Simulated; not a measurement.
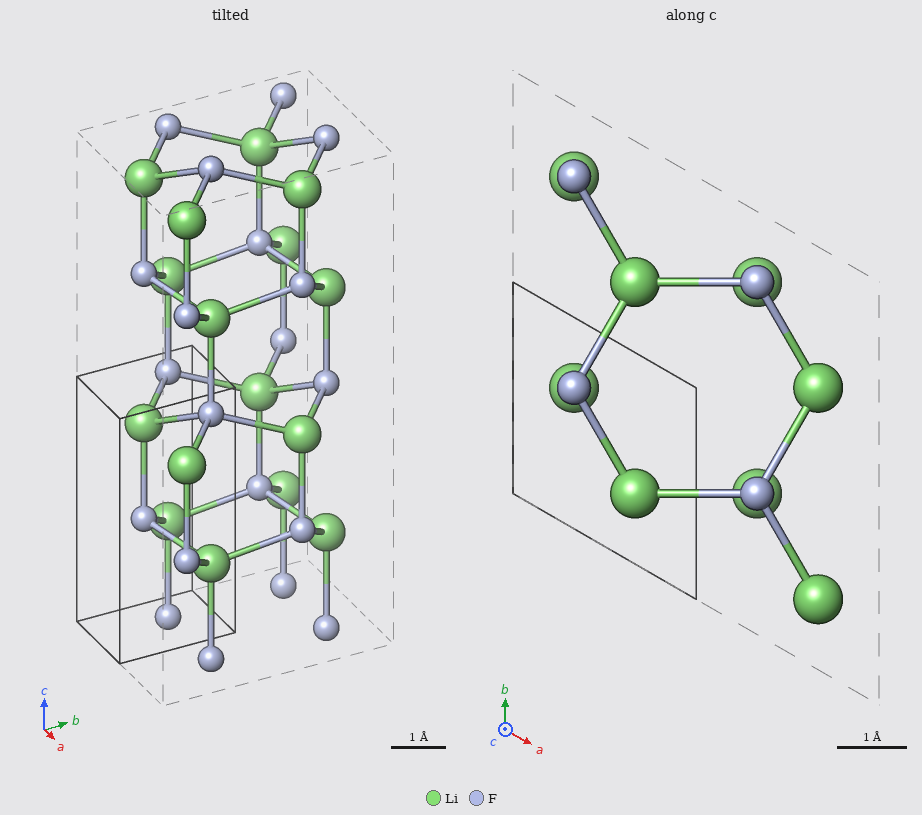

This ball-and-stick model is shown slightly off an axis and along the c axis. The picture spans 2×2×2 cells, one conventional unit cell being drawn with solid lines.

LiF, space group P6_3mc (No. 186), a = 3.08 Å, b = 3.08 Å, c = 4.79 Å, α = 90.00°, β = 90.00°, γ = 120.00°.

Level of theory and settings: unnamed code, G0W0 on LDA, plane waves, PAW, a 420 eV plane-wave basis, k-points on a 6×6×4 grid, no spin polarisation.

**Classify it as metallic or gapped, with the value.**

An insulator with a GW gap of 11.93 eV on the k-mesh; by the Kohn–Sham levels that the GW step starts from, with a gap of 7.53 eV, direct.

Provenance: a structure listed in the Materials Project. Earlier steps of the study may have refined or changed the cell and positions. It went into a calculation with the program.

Run time: the run behind this (4 atoms in its input) took 70 s of wall time on 2 threads of AMD EPYC 7R43 (Zen 3), with a peak memory of 0.44 GiB. The host was shared, so the time is rough. The program was a development build.
